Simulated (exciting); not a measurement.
# LaSb (Fm-3m) in exciting: single point with PBE

Aim: the single point of LaSb with PBE.

Program: exciting sodium. These are calculated values, not measurements. Logs are shortened: lines on timing, memory, paths and dates and some standing lists are left out, and cuts for length are marked.

## (1) The crystal as given

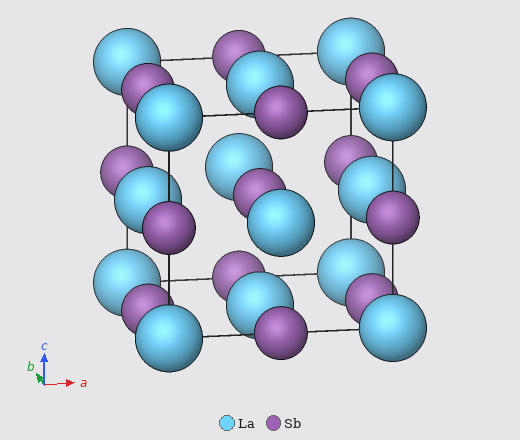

The structure, seen slightly off an axis (lanthanum blue, antimony purple).

## (2) Single point, PBE

Input file input.xml:

```xml
<input>
  <title>LaSb</title>
  <structure speciespath="./" tshift="false">
    <crystal scale="1">
      <basevect>8.672185641118 0.000000000000 0.000000000000</basevect>
      <basevect>4.336092820559 7.510333071634 0.000000000000</basevect>
      <basevect>4.336092820559 2.503444357211 7.080809925102</basevect>
    </crystal>
    <species speciesfile="La.xml" rmt="2.3">
      <atom coord="0.000000000000 0.000000000000 0.000000000000"/>
    </species>
    <species speciesfile="Sb.xml" rmt="2.3">
      <atom coord="0.500000000000 0.500000000000 0.500000000000"/>
    </species>
  </structure>
  <groundstate do="fromscratch" ngridk="7 7 7" rgkmax="9.5" gmaxvr="14" lmaxapw="10" lmaxmat="10" lmaxvr="8" xctype="GGA_PBE" stype="Gaussian" swidth="0.00183747" nempty="16" ValenceRelativity="iora*" epsengy="1e-05" epspot="1e-05" maxscl="60" tforce="true" outputlevel="normal"/>
</input>
```

Potentials or basis: all-electron LAPW+lo, shipped species files, valence relativity iora*.

Run with:

```sh
OMP_NUM_THREADS=1 exciting_smp
```

INFO.OUT:

```text
================================================================================
EXCITING SODIUM started
[... 10 lines left out ...]

 Lattice vectors (cartesian) :
      8.6721856411      0.0000000000      0.0000000000
      4.3360928206      7.5103330716      0.0000000000
      4.3360928206      2.5034443572      7.0808099251

 Reciprocal lattice vectors (cartesian) :
      0.7245215413     -0.4183027069     -0.2957846806
      0.0000000000      0.8366054138     -0.2957846806
      0.0000000000      0.0000000000      0.8873540419

 Unit cell volume                           :     461.1802498107
 Brillouin zone volume                      :       0.5378595756

 Species :    1 (La)
     parameters loaded from                 :    La.xml
     name                                   :    lanthanum
     nuclear charge                         :     -57.00000000
     electronic charge                      :      57.00000000
     atomic mass                            :  253209.23640000
     muffin-tin radius                      :       2.30000000
     # of radial points in muffin-tin       :     450

     atomic positions (lattice) :
       1 :   0.00000000  0.00000000  0.00000000

 Species :    2 (Sb)
     parameters loaded from                 :    Sb.xml
     name                                   :    antimony
     nuclear charge                         :     -51.00000000
     electronic charge                      :      51.00000000
     atomic mass                            :  221954.90190000
     muffin-tin radius                      :       2.30000000
     # of radial points in muffin-tin       :     400

     atomic positions (lattice) :
       1 :   0.50000000  0.50000000  0.50000000

 Total number of atoms per unit cell        :       2

 Spin treatment                             :    spin-unpolarised

 Number of Bravais lattice symmetries       :      48
 Number of crystal symmetries               :      48

 k-point grid                               :       7    7    7
 Total number of k-points                   :      20
 k-point set is reduced with crystal symmetries

 R^MT_min * |G+k|_max (rgkmax)              :       9.50000000
 Species with R^MT_min                      :       1 (La)
 Maximum |G+k| for APW functions            :       4.13043478
 Maximum |G| for potential and density      :      14.00000000

 G-vector grid sizes                        :      40    40    40
 Total number of G-vectors                  :   21331

 Maximum angular momentum used for
     APW functions                          :      10
     computing H and O matrix elements      :      10
     potential and density                  :       8
     inner part of muffin-tin               :       2

 Total nuclear charge                       :    -108.00000000
 Total electronic charge                    :     108.00000000
 Total core charge                          :      82.00000000
 Total valence charge                       :      26.00000000

 Number of empty states                     :      16
 Total number of valence states             :      30

 Maximum Hamiltonian size                   :     586
 Maximum number of plane-waves              :     559
 Total number of local-orbitals             :      27

 Exchange-correlation type                  :      20
     Perdew-Burke-Ernzerhof, Phys. Rev. Lett. 77, 3865 (1996)
     Generalised gradient approximation (GGA)

 Smearing scheme                            :    Gaussian
 Smearing width                             :       0.00183747

 Using multisecant Broyden potential mixing
[... 16 lines left out ...]
+ SCF iteration number :    1                                                  +
++++++++++++++++++++++++++++++++++++++++++++++++++++++++++++++++++++++++++++++++
 Total energy                               :    -14983.59438259
 _______________________________________________________________
 Fermi energy                               :         0.25870280
 Kinetic energy                             :     15934.20164612
 Coulomb energy                             :    -30542.84851146
 Exchange energy                            :      -369.05633579
 Correlation energy                         :        -5.89118146

 DOS at Fermi energy (states/Ha/cell)       :        14.23591069

 Electron charges :
     core                                   :        82.00000000
     core leakage                           :         0.00707041
     valence                                :        26.00000000
     interstitial                           :         6.44976069
     charge in muffin-tin spheres :
                  atom     1    La          :        53.20016619
                  atom     2    Sb          :        48.35007313
     total charge in muffin-tins            :       101.55023931
     total charge                           :       108.00000000

++++++++++++++++++++++++++++++++++++++++++++++++++++++++++++++++++++++++++++++++
+ SCF iteration number :    2                                                  +
++++++++++++++++++++++++++++++++++++++++++++++++++++++++++++++++++++++++++++++++
 Total energy                               :    -14982.90028844
 _______________________________________________________________
 Fermi energy                               :         0.26091268
 Kinetic energy                             :     15934.54440211
 Coulomb energy                             :    -30542.50535265
 Exchange energy                            :      -369.04739741
 Correlation energy                         :        -5.89194048

 DOS at Fermi energy (states/Ha/cell)       :        20.03529581

 Electron charges :
     core                                   :        82.00000000
     core leakage                           :         0.00707021
     valence                                :        26.00000000
     interstitial                           :         6.46675318
     charge in muffin-tin spheres :
                  atom     1    La          :        53.23020110
                  atom     2    Sb          :        48.30304572
     total charge in muffin-tins            :       101.53324682
     total charge                           :       108.00000000
[... 296 lines left out ...]
++++++++++++++++++++++++++++++++++++++++++++++++++++++++++++++++++++++++++++++++
+ SCF iteration number :   13                                                  +
++++++++++++++++++++++++++++++++++++++++++++++++++++++++++++++++++++++++++++++++
 Total energy                               :    -14981.39829917
 _______________________________________________________________
 Fermi energy                               :         0.26777714
 Kinetic energy                             :     15935.30616008
 Coulomb energy                             :    -30541.77676265
 Exchange energy                            :      -369.03510982
 Correlation energy                         :        -5.89258678

 DOS at Fermi energy (states/Ha/cell)       :        17.60313637

 Electron charges :
     core                                   :        82.00000000
     core leakage                           :         0.00705295
     valence                                :        26.00000000
     interstitial                           :         6.48680545
     charge in muffin-tin spheres :
                  atom     1    La          :        53.24505566
                  atom     2    Sb          :        48.26813889
     total charge in muffin-tins            :       101.51319455
     total charge                           :       108.00000000

 RMS change in effective potential (target) :  0.452991E-08  ( 0.100000E-04)
 Absolute change in total energy   (target) :  0.152014E-05  ( 0.100000E-04)
 Charge distance                   (target) :  0.878015E-09  ( 0.100000E-04)
 Abs. change in max-nonIBS-force   (target) :   0.00000      ( 0.500000E-04)

++++++++++++++++++++++++++++++++++++++++++++++++++++++++++++++++++++++++++++++++
| Convergency criteria checked for the last 2 iterations                       +
| Convergence targets achieved. Performing final SCF iteration                 +
++++++++++++++++++++++++++++++++++++++++++++++++++++++++++++++++++++++++++++++++
 Total energy                               :    -14981.39829777
 _______________________________________________________________
 Fermi energy                               :         0.26777714
 Kinetic energy                             :     15935.30616064
 Coulomb energy                             :    -30541.77676184
 Exchange energy                            :      -369.03510978
 Correlation energy                         :        -5.89258678

 DOS at Fermi energy (states/Ha/cell)       :        17.60313093

 Electron charges :
     core                                   :        82.00000000
     core leakage                           :         0.00705295
     valence                                :        26.00000000
     interstitial                           :         6.48680545
     charge in muffin-tin spheres :
                  atom     1    La          :        53.24505566
                  atom     2    Sb          :        48.26813889
     total charge in muffin-tins            :       101.51319455
     total charge                           :       108.00000000

++++++++++++++++++++++++++++++++++++++++++++++++++++++++++++++++++++++++++++++++
+ Self-consistent loop stopped                                                 +
++++++++++++++++++++++++++++++++++++++++++++++++++++++++++++++++++++++++++++++++
 STATE.OUT is written

--------------------------------------------------------------------------------
- Writing atomic positions and forces                                          -
--------------------------------------------------------------------------------

 Atomic positions (lattice) :
 atom     1  La  :     0.00000000    0.00000000    0.00000000
 atom     2  Sb  :     0.50000000    0.50000000    0.50000000

 Total atomic forces including IBS (cartesian) :
 atom     1  La  :    -0.00000000   -0.00000000    0.00000000
 atom     2  Sb  :     0.00000000    0.00000000   -0.00000000

 Atomic force components including IBS (cartesian) :
 atom     1  La  :     0.00000000    0.00000000    0.00000000   HF force
                 :    -0.00000000   -0.00000000    0.00000000   core correction
                 :     0.00000000    0.00000000    0.00000000   IBS correction
 atom     2  Sb  :    -0.00000000   -0.00000000   -0.00000000   HF force
                 :     0.00000000    0.00000000   -0.00000000   core correction
                 :    -0.00000000   -0.00000000   -0.00000000   IBS correction

********************************************************************************
[... 7 lines left out ...]
| EXCITING SODIUM stopped                                                      =
================================================================================
```

Wall time 2 min (1 thread of Arm Neoverse V2, shared host); peak memory 0.16 GiB.

Results:

- Free energy: -407664.6164 eV
- Band gap on the k mesh: none (metal or under the smearing width)
- All electrons inside the program's atomic spheres: La 53.25; Sb 48.27 (radii La 2.3, Sb 2.3 bohr)

The run has no spin-orbit coupling, so splittings on La, Sb are missing.
